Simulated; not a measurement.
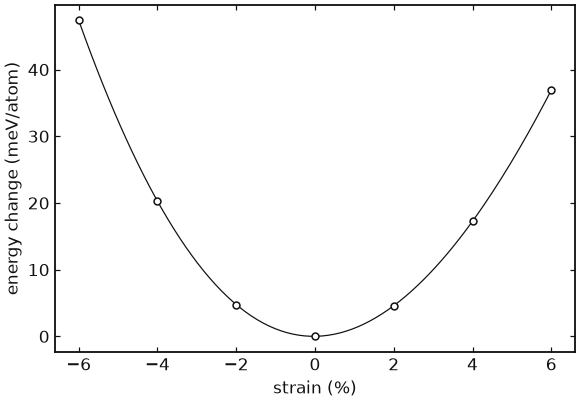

The picture above shows the energy change against strain for TiGeSb, space group P4/nmm (No. 129).

Cell as given: a = 3.674 Å, b = 3.674 Å, c = 8.146 Å, α = 90.00°, β = 90.00°, γ = 90.00°; 6 atoms.

How it was computed, with an electronic-structure code: energy, stress and cell of a relaxed crystal along a series of strains, atoms and what the cell freedom names relaxed within the symmetry; plane waves with PAW datasets, Γ-centred k mesh; energies extrapolated to zero smearing. Level: PBEsol, no spin polarisation.

- wave cutoff: 420 eV
- k mesh: 10×10×6
- occupations: Gaussian
- smearing width: 0.1 eV
- strain kind: uniaxial along c
- cell freedom: lengths a and b free, angles held

Give the values behind the plot as a table.

```
strain (%)  energy change (meV/atom)
        -6                     47.37
        -4                     20.26
        -2                      4.76
         0                      0.00
         2                      4.59
         4                     17.25
         6                     36.90
```

Wall times with 6 atoms in the input: PBEsol single point, 31 s on one thread of Arm Neoverse V1; PBEsol cell relaxation (6 runs), 2.2 to 2.6 min each on one thread of Arm Neoverse V2. This isn't a like-for-like benchmark. The hosts were shared, so the times are rough. The program was a development build.
